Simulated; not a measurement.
The structure in question:

```
CELL_PARAMETERS angstrom
6.07698 0.00000 0.00000
0.00000 6.07698 0.00000
0.00000 0.00000 6.07698
ATOMIC_POSITIONS crystal
Rb 0.00000 0.00000 0.00000
H 0.50000 0.00000 0.00000
Rb 0.00000 0.50000 0.50000
H 0.50000 0.50000 0.50000
Rb 0.50000 0.00000 0.50000
H 0.00000 0.00000 0.50000
Rb 0.50000 0.50000 0.00000
H 0.00000 0.50000 0.00000
```

What crystal do these data define?

Answer. Its composition is RbH. The structure has Fm-3m (No. 225) symmetry and a face-centred cubic lattice. It belongs to the family called rock salt (NaCl type). Cell content 4 Rb, 4 H; Z = 4. Around each Rb lie six H in an octahedral arrangement at 3.04 Å. The coordination shell of H holds six Rb in an octahedral arrangement at 3.04 Å. The bonds build a three-dimensional framework.

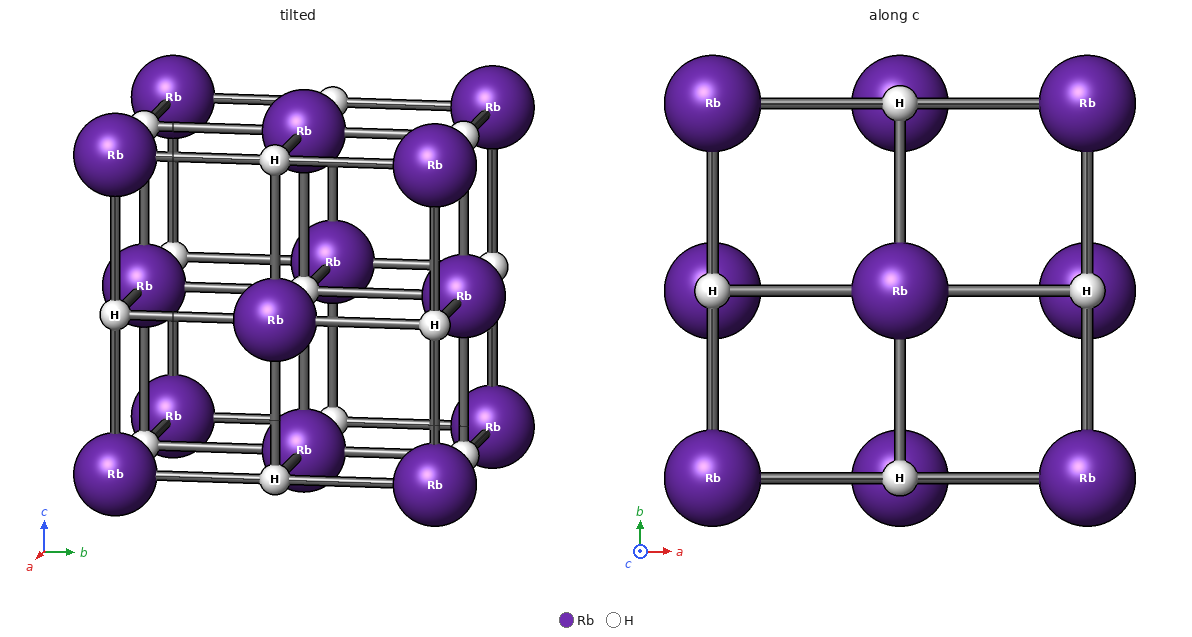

Crystal structure, ball-and-stick style, seen slightly off an axis and along the c axis. The conventional unit cell is drawn as a box.

Starting structure: a structure as deposited in the Crystallography Open Database. The cell was then strained or its atoms displaced on purpose. A calculation with the program used it as input.

Cost: the run behind this (2 atoms in its input) took 1.9 s of wall time on one thread of Intel Xeon Platinum 8488C (Sapphire Rapids). Command: `dft run input.yaml --threads 1 --pin off --max-ram 2048MiB --backend cpu --events-out ev --progress --plain --runs-dir out`. The host was shared, so the time is rough. The program was a development build.
